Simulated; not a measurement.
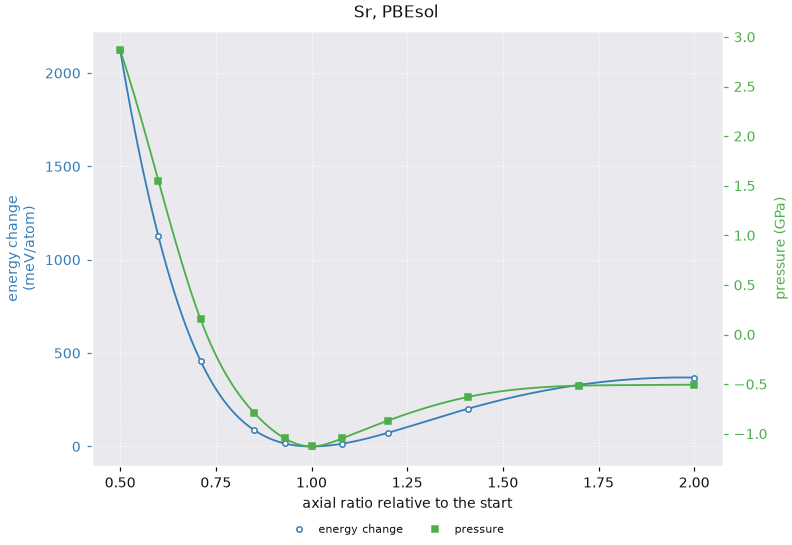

The figure shows the energy change and pressure against relative axial ratio for Sr, space group Im-3m (No. 229).

Cell as given: a = 4.200 Å, b = 4.200 Å, c = 4.200 Å, α = 109.47°, β = 109.47°, γ = 109.47°; 1 atom.

How it was computed, with an electronic-structure code: deformation of a crystal at fixed volume, lengths along the axis scaled against those across it, fractional coordinates fixed, by plane-wave density functional theory with PAW datasets, free energies less that of the undisturbed cell, pressure positive in compression; scalar-relativistic. Level: PBEsol, no spin polarisation.

| setting | value |
| --- | --- |
| wave cutoff | 420 eV |
| k mesh | 16×16×16 |
| occupations | Gaussian |
| smearing width | 0.15 eV |
| k shift | (0, 0, 0) (mesh steps) |
| start | as given |
| path | trigonal |
| axis direction | (0.5774, 0.5774, 0.5774) (Cartesian unit vector) |

Give the values behind the plot as a table.

```
axial ratio relative to the start  energy change (meV/atom)  pressure (GPa)
                             0.50                      2122           2.865
                             0.60                      1125           1.549
                             0.71                       458           0.154
                             0.85                        88          -0.789
                             0.93                        16          -1.046
                             1.00                         0          -1.128
                             1.08                        15          -1.047
                             1.20                        73          -0.867
                             1.41                       203          -0.628
                             1.70                       330          -0.515
                             2.00                       369          -0.504
```

Limits of the calculation: reference crystal is not relaxed.

Timing: 11 of the runs behind this (PBEsol single point) took 4.1 to 23 s of wall time each (median 14 s), on one thread of Arm Neoverse V1. Launch command: `dft run input.yaml --threads 1 --pin off --max-ram 2560MiB --backend cpu --events-out ev --progress --plain --runs-dir out`. The hosts were shared, and the program was a development build.
